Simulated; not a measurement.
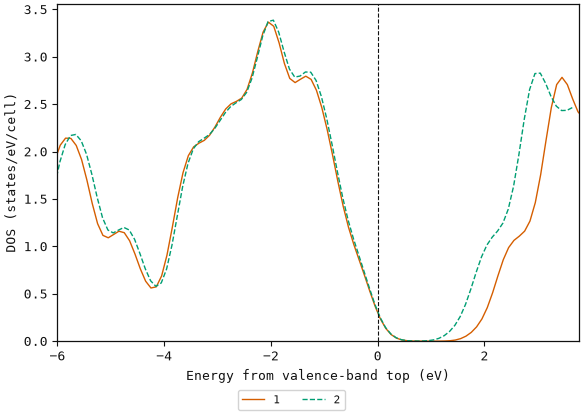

Total densities of states of AlGaP$_{2}$, space group P-4m2, 4 atoms in the cell (a = 3.865 Å, c = 5.456 Å (tetragonal axes)), by two methods on the same cell. The DOS curves are built from the levels of the k mesh with Gaussians 0.55 eV wide, which also blur the band edges; ripples of that width can come from the mesh. Each is counted from its own valence-band top.

Q: Which curve is which? The methods: PBEsol, r2SCAN.

A: 1 is r2SCAN; 2 is PBEsol. r2SCAN gives a gap of 1.89 eV and PBEsol gives a gap of 1.48 eV.

Settings. r2SCAN: all-electron LAPW, no spin polarisation, no spin-orbit coupling, 7×7×5 k mesh, Fermi-Dirac smearing of 0.05 eV. PBEsol: all-electron LAPW, no spin polarisation, no spin-orbit coupling, 7×7×5 k mesh, Fermi-Dirac smearing of 0.05 eV.

Gaps are the smallest over all k points computed. LDA, GGA and most meta-GGA functionals understate gaps. The cell comes from a database of computed structures, and whether it is the stable form of this composition wasn't checked.

Wall time of the runs with 4 atoms in the input: PBEsol band structure, 22 s; r2SCAN band structure, 24 s. They ran on 2 threads of Arm Neoverse V2. Each time covers all that its run computed. The hosts were shared with other jobs. The program was a development build.
